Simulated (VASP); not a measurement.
## TiSi2: optical-spectrum calculation (part 1 of 4)

TiSi2 (Fddd, 6 atoms in the cell), computed with Kohn-Sham DFT of a periodic cell, PBE, VASP PAW PBE potentials, recommended, no spin polarisation (VASP 6.6.1).

The structure derives from a Materials Project entry.

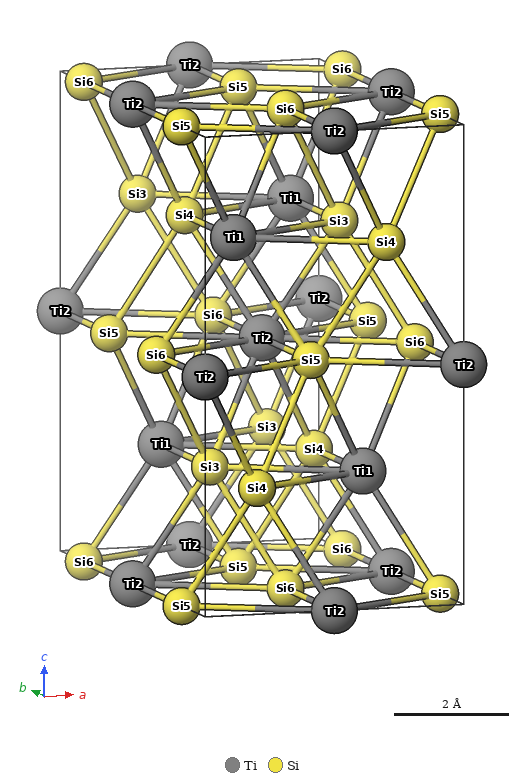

*The structure (ball-and-stick view of the cell 4 times as large as that of the calculation, set on its symmetry axes, seen slightly off an axis; atoms are numbered from 1 in the order of the input).*

## INCAR
```
SYSTEM = TiSi2
PREC = Accurate
ENCUT = 520
EDIFF = 1E-6
ISMEAR = 0
SIGMA = 0.02
LREAL = .False.
LASPH = .True.
NELM = 100
ALGO = Fast
ISIF = 2
LWAVE = .False.
LCHARG = .False.
GGA = PE
LOPTICS = .True.
NBANDS = 68
NEDOS = 1000
CSHIFT = 0.1
```

## KPOINTS
```
Automatic mesh
0
Gamma
  7 7 7
  0 0 0
```

## POSCAR
```
TiSi2
1.0
    0.0000000000      4.1175163063      4.2628978354
    2.3895119538      0.0000000000      4.2628978354
    2.3895119538      4.1175163063      0.0000000000
Ti Si
2 4
Direct
    0.7500000000      0.7500000000      0.7500000000
    0.5000000000      0.5000000000      0.5000000000
    0.4125656100      0.0874343900      0.4125656100
    0.0874343900      0.4125656100      0.0874343900
    0.1625656100      0.8374343900      0.1625656100
    0.8374343900      0.1625656100      0.8374343900
```

Run on 1 thread of Intel Xeon @ 2.50GHz (Skylake/Cascade Lake), 192 GiB of memory available, shared host.

Command:
```bash
cat potpaw_PBE.64/Ti_sv/POTCAR potpaw_PBE.64/Si/POTCAR > POTCAR
mpirun -np 1 vasp_std > vasp.out
```

## OSZICAR
```
N       E                     dE             d eps       ncg     rms          rms(c)
DAV:   1     0.375205202191E+03    0.37521E+03   -0.14429E+04  8704   0.625E+02
DAV:   2     0.173189716929E+01   -0.37347E+03   -0.34559E+03  8776   0.204E+02
DAV:   3    -0.409884741599E+02   -0.42720E+02   -0.40818E+02 10900   0.656E+01
DAV:   4    -0.441956011859E+02   -0.32071E+01   -0.31342E+01 12104   0.150E+01
DAV:   5    -0.443190809048E+02   -0.12348E+00   -0.12338E+00 10176   0.273E+00    0.186E+01
RMM:   6    -0.415065123276E+02    0.28126E+01   -0.33558E+00 12334   0.706E+00    0.723E+00
RMM:   7    -0.407684744995E+02    0.73804E+00   -0.22624E-01 12604   0.183E+00    0.503E+00
RMM:   8    -0.407120802214E+02    0.56394E-01   -0.21140E-01 13210   0.149E+00    0.170E+00
RMM:   9    -0.406930625879E+02    0.19018E-01   -0.62889E-02 13191   0.103E+00    0.891E-01
RMM:  10    -0.406824593461E+02    0.10603E-01   -0.12717E-02 14085   0.382E-01    0.348E-01
RMM:  11    -0.406822775667E+02    0.18178E-03   -0.48159E-03 14000   0.246E-01    0.147E-01
RMM:  12    -0.406821041466E+02    0.17342E-03   -0.10253E-03 14184   0.111E-01    0.522E-02
RMM:  13    -0.406821179544E+02   -0.13808E-04   -0.34031E-04 14338   0.613E-02    0.773E-03
RMM:  14    -0.406821240461E+02   -0.60917E-05   -0.80068E-05 14634   0.269E-02    0.148E-02
RMM:  15    -0.406821260925E+02   -0.20464E-05   -0.29795E-05 14167   0.181E-02    0.104E-02
RMM:  16    -0.406821267957E+02   -0.70315E-06   -0.68741E-06 13512   0.733E-03
   1 F= -.40682127E+02 E0= -.40681711E+02  d E =-.830598E-03
 imaginary and real dielectric function
```

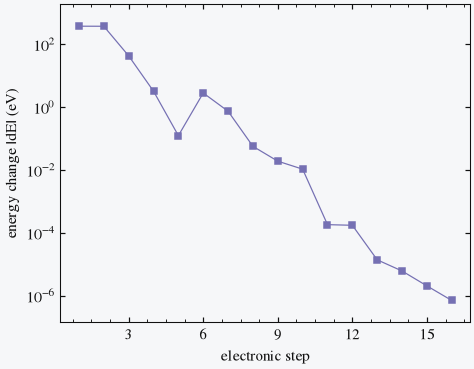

*Convergence of the self-consistent field: energy change |dE| against the electronic step.*

It takes 16 electronic steps. The density is held fixed in the first few steps, and dE rises again when its update begins.

## Parts of OUTCAR
```
SYSTEM = TiSi2
   PREC = Accurate
   ENCUT = 520
   EDIFF = 1E-6
   ISMEAR = 0
   LREAL = .False.
   LASPH = .True.
   NELM = 100
   ISIF = 2
   GGA = PE

 ion  position               nearest neighbor table
   1  0.750  0.750  0.750-   6 2.55   5 2.55   6 2.55   5 2.55   3 2.74   3 2.74   4 2.74   4 2.74
                             3 2.78   4 2.78
   2  0.500  0.500  0.500-   4 2.55   3 2.55   4 2.55   3 2.55   5 2.74   5 2.74   6 2.74   6 2.74
                             5 2.78   6 2.78
   3  0.413  0.087  0.413-   6 2.52   6 2.52   2 2.55   2 2.55   4 2.68   1 2.74   1 2.74   1 2.78
                             4 2.79   4 2.79
   4  0.087  0.413  0.087-   5 2.52   5 2.52   2 2.55   2 2.55   3 2.68   1 2.74   1 2.74   1 2.78
                             3 2.79   3 2.79
   5  0.163  0.837  0.163-   4 2.52   4 2.52   1 2.55   1 2.55   6 2.68   2 2.74   2 2.74   2 2.78
                             6 2.79   6 2.79
   6  0.837  0.163  0.837-   3 2.52   3 2.52   1 2.55   1 2.55   5 2.68   2 2.74   2 2.74   2 2.78
                             5 2.79   5 2.79

  LATTYP: Found a face centered orthorhombic cell.
 ALAT       =     4.7790239076
 B/A-ratio  =     1.7231620456
 C/A-ratio  =     1.7840035613

  Lattice vectors:

 A1 = (   0.0000000000,   4.1175163063,   4.2628978354)
 A2 = (   2.3895119538,   0.0000000000,   4.2628978354)
 A3 = (   2.3895119538,   4.1175163063,   0.0000000000)

Analysis of symmetry for initial positions (statically):
=====================================================================
 Subroutine PRICEL returns:
 Original cell was already a primitive cell.

 Routine SETGRP: Setting up the symmetry group for a
 face centered orthorhombic supercell.

 Subroutine GETGRP returns: Found  8 space group operations
 (whereof  4 operations were pure point group operations)
 out of a pool of  8 trial point group operations.

The static configuration has the point symmetry D_2 .
 The point group associated with its full space group is D_2h.

Analysis of symmetry for dynamics (positions and initial velocities):
=====================================================================
 Subroutine PRICEL returns:
 Original cell was already a primitive cell.

 Routine SETGRP: Setting up the symmetry group for a
 face centered orthorhombic supercell.

 Subroutine GETGRP returns: Found  8 space group operations
 (whereof  4 operations were pure point group operations)
 out of a pool of  8 trial point group operations.

The dynamic configuration has the point symmetry D_2 .
 The point group associated with its full space group is D_2h.

 Subroutine INISYM returns: Found  8 space group operations
 (whereof  4 operations are pure point group operations),
 and found     1 'primitive' translations

----------------------------------------------------------------------------------------

                                     Primitive cell

  volume of cell :      83.8841

  direct lattice vectors                    reciprocal lattice vectors
     0.000000000  4.117516306  4.262897835    -0.209247750  0.121432427  0.117291106
     2.389511954  0.000000000  4.262897835     0.209247750 -0.121432427  0.117291106
     2.389511954  4.117516306  0.000000000     0.209247750  0.121432427 -0.117291106

  length of vectors
     5.926739280  4.886928006  4.760641544     0.268863643  0.268863643  0.268863643

  position of ions in fractional coordinates (direct lattice)
     0.750000000  0.750000000  0.750000000
     0.500000000  0.500000000  0.500000000
     0.412565610  0.087434390  0.412565610
     0.087434390  0.412565610  0.087434390
     0.162565610  0.837434390  0.162565610
     0.837434390  0.162565610  0.837434390

  ion indices of the primitive-cell ions
   primitive index   ion index
                 1           1
                 2           2
                 3           3
                 4           4
                 5           5
                 6           6

----------------------------------------------------------------------------------------

 KPOINTS: Automatic mesh

Automatic generation of k-mesh.
 Grid dimensions read from file:
 generate k-points for:    7    7    7

 Generating k-lattice:

  Cartesian coordinates                     Fractional coordinates (reciprocal lattice)
    -0.029892536  0.017347490  0.016755872     0.142857143  0.000000000  0.000000000
     0.029892536 -0.017347490  0.016755872     0.000000000  0.142857143 -0.000000000
     0.029892536  0.017347490 -0.016755872     0.000000000 -0.000000000  0.142857143

  Length of vectors
     0.038409092  0.038409092  0.038409092

  Shift w.r.t. Gamma in fractional coordinates (k-lattice)
     0.000000000  0.000000000  0.000000000

 Subroutine IBZKPT returns following result:
 ===========================================

 Found     64 irreducible k-points:

 Following reciprocal coordinates:
            Coordinates               Weight
  0.000000  0.000000  0.000000      1.000000
  0.142857  0.000000  0.000000      8.000000
  0.285714  0.000000  0.000000      8.000000
  0.428571  0.000000  0.000000      8.000000
  0.142857  0.142857  0.000000      2.000000
  0.285714  0.142857  0.000000      8.000000
  0.428571  0.142857  0.000000      8.000000
 -0.428571  0.142857 -0.000000      8.000000
 -0.285714  0.142857 -0.000000      8.000000
 -0.142857  0.142857  0.000000      4.000000
  0.285714  0.285714  0.000000      2.000000
  0.428571  0.285714 -0.000000      8.000000
 -0.428571  0.285714 -0.000000      8.000000
 -0.285714  0.285714 -0.000000      4.000000
  0.428571  0.428571  0.000000      2.000000
 -0.428571  0.428571 -0.000000      4.000000
  0.142857  0.000000  0.142857      2.000000
  0.285714  0.000000  0.142857      8.000000
  0.428571  0.000000  0.142857      8.000000
 -0.428571  0.000000  0.142857      8.000000
 -0.285714 -0.000000  0.142857      8.000000
 -0.142857  0.000000  0.142857      4.000000
  0.000000  0.142857  0.142857      2.000000
  0.285714  0.142857  0.142857      4.000000
 [... further k-points ...]
   k-points           NKPTS =     64   k-points in BZ     NKDIM =     64   number of bands    NBANDS=     68
   number of dos      NEDOS =   1000   number of ions     NIONS =      6
   total plane-waves  NPLWV =  62208
   dimension x,y,z NGX =    48 NGY =   36 NGZ =   36
   dimension x,y,z NGXF=    96 NGYF=   72 NGZF=   72
   ions per type =               2   4
   NGX,Y,Z   is equivalent  to a cutoff of  13.46, 12.25, 12.57 a.u.
   NGXF,Y,Z  is equivalent  to a cutoff of  26.93, 24.49, 25.14 a.u.
 SYSTEM =  TiSi2
   PREC   = accura    normal or accurate (medium, high low for compatibility)
   ISTART =      0    job   : 0-new  1-cont  2-samecut
   ICHARG =      2    charge: 1-file 2-atom 10-const
   ISPIN  =      1    spin polarized calculation?
   LNONCOLLINEAR =      F non collinear calculations
   LSORBIT =      F    spin-orbit coupling
   LASPH  =      T    aspherical Exc in radial PAW
   ENCUT  =  520.0 eV  38.22 Ry    6.18 a.u.  11.02  9.09  8.85*2*pi/ulx,y,z
   NELM   =    100;   NELMIN=  2; NELMDL= -5     # of ELM steps
   EDIFF  = 0.1E-05   stopping-criterion for ELM
   LREAL  =      F    real-space projection
   EDIFFG = 0.1E-04   stopping-criterion for IOM
   NSW    =      0    number of steps for IOM
   IBRION =     -1    ionic relax: 0-MD 1-quasi-New 2-CG
   NFREE  =      0    steps in history (QN), initial steepest desc. (CG)
   ISIF   =      2    stress and relaxation
   ISYM   =      2    0-nonsym 1-usesym 2-fastsym
   POTIM  = 0.5000    time-step for ionic-motion
   TEBEG  =    0.0;   TEEND  =   0.0 temperature during run
   PSTRESS=    0.0 pullay stress
   NELECT =      40.0000    total number of electrons
   NUPDOWN=      -1.0000    fix difference up-down
   EMIN   =  10.00;   EMAX   =-10.00  energy-range for DOS
   EFERMI =   0.00;   METHOD = LEGACY
   ISMEAR =     0;   SIGMA  =   0.02  broadening in eV -4-tet -1-fermi 0-gaus
   EFERMI_NEDOS =   21; number of points for ismear=-14 and -15
   IALGO  =     68    algorithm
   IMIX   =      4    mixing-type and parameters
     AMIX     =   0.40;   BMIX     =  1.00
     AMIX_MAG =   1.60;   BMIX_MAG =  1.00
  volume/ion in A,a.u.               =      13.98        94.35
  Fermi-wavevector in a.u.,A,eV,Ry     =   1.278994  2.416947 22.256742  1.635824
  Thomas-Fermi vector in A             =   2.411504
   LORBIT       =      0    0 simple, 1 ext, 2 COOP (PROOUT), +10 PAW based schemes
   GGA     = PE    functional components
   LHFCALC =     F    Hartree Fock is set to
   AEXX    =    0.0000 exact exchange contribution
   IVDW    =     0    specifies the selected vdW correction
   LEPSILON=     F    determine dielectric tensor
   LRPA    =     F    only Hartree local field effects (RPA)
 non-spin polarized calculation
 RMM-DIIS sequential band-by-band and
 Gauss-broadening in eV      SIGMA  =   0.02
  energy-cutoff  :      520.00
  volume of cell :       83.88
 maximum number of plane-waves:      2286
 NGX is ok and might be reduce to    48
   NGX = 23   NGY = 19   NGZ = 17

 number of electron      40.0000003 magnetization

 Free energy of the ion-electron system (eV)
  ---------------------------------------------------
  ext. energy  EPLUGINS =         0.00000000
  ---------------------------------------------------
  free energy    TOTEN  =       -40.68212680 eV

  energy without entropy =      -40.68129620  energy(sigma->0) =      -40.68171150

 E-fermi :  10.1854     XC(G=0): -11.7368     alpha+bet :-18.1346

 val. band max:       10.1826928670   @ k =  -0.1429   0.1429   0.1429
 cond. band min:      10.1957825991   @ k =  -0.2857   0.1429  -0.0000
 fundamental gap:      0.0130897321
 Fermi energy:        10.1854305434

 k-point     1 :       0.0000    0.0000    0.0000
  band No.  band energies     occupation
      1     -46.0761      2.00000
      2     -46.0476      2.00000
      3     -22.4555      2.00000
      4     -22.4523      2.00000
      5     -22.3622      2.00000
      6     -22.3474      2.00000
      7     -22.3429      2.00000
      8     -22.3263      2.00000
      9      -2.4121      2.00000
     10       3.4827      2.00000
     11       4.4401      2.00000
     12       4.7834      2.00000
     13       5.1434      2.00000
     14       6.4251      2.00000
     15       6.4567      2.00000
     16       7.6820      2.00000
     17       7.9129      2.00000
     18       8.1159      2.00000
     19       8.4068      2.00000
     20       8.8346      2.00000
     21       9.2570      2.00000
     22      12.2603      0.00000
     23      13.3185      0.00000
     24      13.5312      0.00000
     25      13.6193      0.00000
     26      13.6408      0.00000
     27      13.8899      0.00000
     28      13.9568      0.00000
     29      13.9995      0.00000
     30      14.3013      0.00000
     31      14.4305      0.00000
     32      14.7444      0.00000

 k-point     2 :       0.1429    0.0000    0.0000
  band No.  band energies     occupation
      1     -46.0750      2.00000
      2     -46.0486      2.00000
      3     -22.4565      2.00000
      4     -22.4497      2.00000
      5     -22.3691      2.00000
      6     -22.3476      2.00000
      7     -22.3405      2.00000
      8     -22.3263      2.00000
      9      -2.1982      2.00000
     10       3.2052      2.00000
     11       3.6050      2.00000
     12       4.6687      2.00000
     13       5.5078      2.00000
     14       6.3614      2.00000
     15       6.8702      2.00000
     16       7.4341      2.00000
     17       8.0400      2.00000
     18       8.1306      2.00000
     19       8.9107      2.00000
     20       9.0080      2.00000
     21       9.2431      2.00000
     22      12.0532      0.00000
     23      13.1378      0.00000
     24      13.2075      0.00000
     25      13.3976      0.00000
     26      13.5384      0.00000
     27      13.7264      0.00000
     28      14.0336      0.00000
     29      14.1548      0.00000
     30      14.7217      0.00000
     31      15.0415      0.00000
     32      15.2682      0.00000

 k-point     3 :       0.2857    0.0000    0.0000
  band No.  band energies     occupation
      1     -46.0722      2.00000
      2     -46.0513      2.00000
      3     -22.4609      2.00000
      4     -22.4404      2.00000
      5     -22.3855      2.00000
      6     -22.3464      2.00000
      7     -22.3372      2.00000
      8     -22.3259      2.00000
      9      -1.5842      2.00000
     10       2.2809      2.00000
     11       2.7792      2.00000
     12       4.5410      2.00000
     13       5.3199      2.00000
     14       6.0653      2.00000
     15       7.1258      2.00000
     16       7.6301      2.00000
     17       8.4335      2.00000
     18       8.8550      2.00000
     19       9.1071      2.00000
     20       9.4453      2.00000
     21      10.0312      2.00000
     22      11.5301      0.00000
     23      12.7151      0.00000
     24      12.7923      0.00000
     25      13.0129      0.00000
     26      13.0457      0.00000
     27      13.9475      0.00000
     28      14.2817      0.00000
     29      14.5995      0.00000
     30      15.1189      0.00000
     31      15.9027      0.00000
     32      16.4030      0.00000

 k-point     4 :       0.4286    0.0000    0.0000
  band No.  band energies     occupation
      1     -46.0692      2.00000
      2     -46.0541      2.00000
      3     -22.4644      2.00000
      4     -22.4289      2.00000
      5     -22.4031      2.00000
      6     -22.3422      2.00000
      7     -22.3374      2.00000
      8     -22.3256      2.00000
      9      -0.7124      2.00000
     10       1.0298      2.00000
     11       2.4867      2.00000
     12       4.4240      2.00000
     13       5.1666      2.00000
     14       5.6515      2.00000
     15       7.3919      2.00000
     16       7.9310      2.00000
     17       8.1856      2.00000
     18       9.0964      2.00000
     19      10.0443      2.00000
     20      10.2118      0.06210
     21      10.9798      0.00000
     22      11.4124      0.00000
     23      12.0309      0.00000
     24      12.5307      0.00000
     25      12.8395      0.00000
     26      12.8731      0.00000
     27      13.7418      0.00000
     28      14.4491      0.00000
     29      14.8773      0.00000
     30      15.2515      0.00000
     31      15.8693      0.00000
     32      16.3400      0.00000

 k-point     5 :       0.1429    0.1429    0.0000
  band No.  band energies     occupation
      1     -46.0747      2.00000
      2     -46.0490      2.00000
      3     -22.4531      2.00000
      4     -22.4469      2.00000
      5     -22.3749      2.00000
      6     -22.3451      2.00000
      7     -22.3351      2.00000
      8     -22.3335      2.00000
      9      -2.2447      2.00000
     10       2.5795      2.00000
     11       4.5079      2.00000
     12       4.7985      2.00000
     13       6.0592      2.00000
     14       6.2820      2.00000
     15       6.3283      2.00000
     16       7.3570      2.00000
     17       8.2760      2.00000
     18       8.2907      2.00000
     19       8.4592      2.00000
     20       8.8785      2.00000
     21       9.1769      2.00000
     22      11.9270      0.00000
     23      13.3597      0.00000
     24      13.4997      0.00000
     25      13.5262      0.00000
     26      13.6175      0.00000
     27      13.8095      0.00000
     28      14.1933      0.00000
     29      14.3969      0.00000
     30      14.4354      0.00000
     31      14.5362      0.00000
     32      14.7476      0.00000

 [... the levels of 18 k-points are left out ...]
```

Run time: the VASP run behind this (6 atoms in its input) took 11 min on one MPI rank of Intel Xeon Platinum 8175M (Skylake/Cascade Lake). The machine was shared, so the time is rough.
